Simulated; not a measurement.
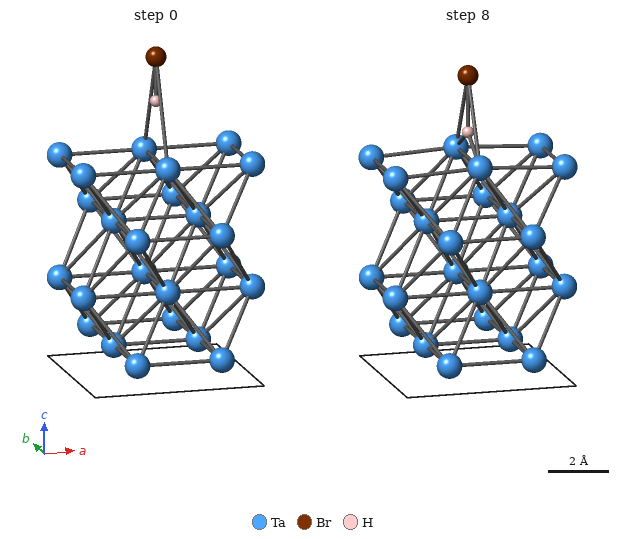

The structure of a slab of composition Ta16HBr (cut from the Fm-3m phase) before (left) and after (right) a constrained relaxation, at one scale.

Style: ball-and-stick. Shown: the cell of the calculation, outlined in the plane, without the vacuum (origin shifted), slightly off an axis.

Case: 1 HBr a cell, inverted, over a bridge Ta-Ta site. The slab is the (1 0 0) face of Ta with HBr on it. 8 atoms are held fixed.

Method: DFT PBE+D3(BJ), scalar-relativistic, plane waves, PAW. (plane-wave cutoff 420 eV; k-point mesh 3 × 3 × 1; occupations gaussian; smearing width 0.1 eV; no spin polarisation; dipole correction; atoms relaxed in a fixed cell; force threshold 0.04 eV/Å; at most 100 steps)

**Summarise the run.**

The H atom moves most: 1.09 Å along the normal (−c). By element the largest moves are H 1.09 Å, Br 0.65 Å, Ta 0.10 Å. The lattice vectors keep their values. Near-neighbour distances that change, for instance: H–Ta 2.519 → 1.733 Å, Br–Ta 3.863 → 3.217 Å, Br–H 1.529 → 1.967 Å, Ta–Ta 2.957 → 3.028 Å. New near contacts form, among them: H–Ta (2.52 → 1.73 Å). After 8 geometry steps the energy has fallen by 0.545 eV per cell of the calculation. Largest force component left free by the constraints: 0.2 eV/Å at the start, 0.0059 eV/Å at the end.

Limits of the set-up: the periodic images lie only 5.9 Å apart, so the values are limited by the cell's size.

Timing: the PBE+D3(BJ) relaxation behind this (18 atoms in its input) took 2.5 min on 4 threads of Arm Neoverse V1, with a peak memory of 2.1 GiB. Launch command: `dft run input.yaml --threads 4 --pin off --max-ram 10240MiB --backend cpu --events-out ev --progress --plain --runs-dir out`. The host was shared with other jobs. The program was a development build.
